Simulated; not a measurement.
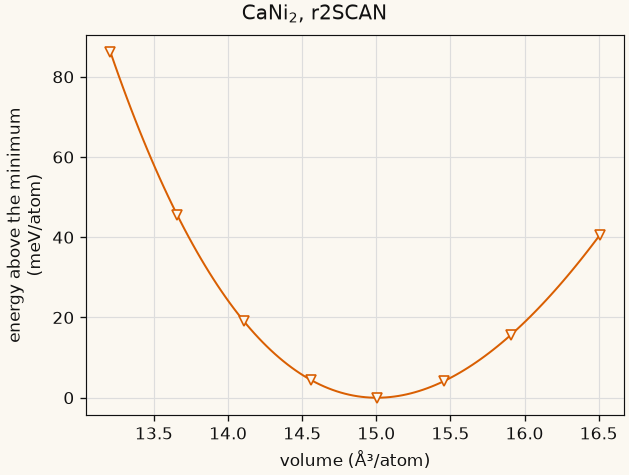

The plot gives the computed energy above the minimum against volume for CaNi₂, space group Fd-3m (No. 227).

Starting cell:
```
CELL_PARAMETERS angstrom
0.00000 3.55751 3.55751
3.55751 0.00000 3.55751
3.55751 3.55751 0.00000
ATOMIC_POSITIONS crystal
Ca 0.00000 0.00000 0.00000
Ca 0.25000 0.25000 0.25000
Ni 0.62500 0.62500 0.62500
Ni 0.12500 0.62500 0.62500
Ni 0.62500 0.12500 0.62500
Ni 0.62500 0.62500 0.12500
```

Method: third-order Birch-Murnaghan fit to density functional energies at scaled volumes of the given relaxed cell, shape and atoms relaxed at each volume (as far as symmetry leaves them free); energies count from the fitted minimum; plane waves with PAW datasets, Γ-centred k mesh. Level: r2SCAN, no spin polarisation.

- wave cutoff: 500 eV
- k mesh: 10×10×10
- occupations: Gaussian
- smearing width: 0.1 eV

From this curve and the settings, what does the calculation give for the pressure at the same points?

The pressure falls from 17.24 GPa at volume 13.207 Å³/atom to −7.90 GPa at 16.509 Å³/atom, and changes sign near 15.01 Å³/atom.

```tsv
volume (Å³/atom)	pressure (GPa)
13.207	17.24
13.657	11.82
14.107	7.23
14.558	3.32
15.008	0.00
15.458	-2.83
15.908	-5.24
16.509	-7.90
```

Note: no spin polarisation, a magnetic state may lie lower.

Wall times with 6 atoms in the input, where recorded: r2SCAN single point (7 runs), 18 to 30 s each; r2SCAN cell relaxation, 83 s. They ran on 2 threads of Arm Neoverse V1 or Intel Xeon at 2.5 GHz (Skylake/Cascade Lake). The times give a sense of scale, and aren't a controlled comparison. The hosts were shared with other jobs. The program was a development build.
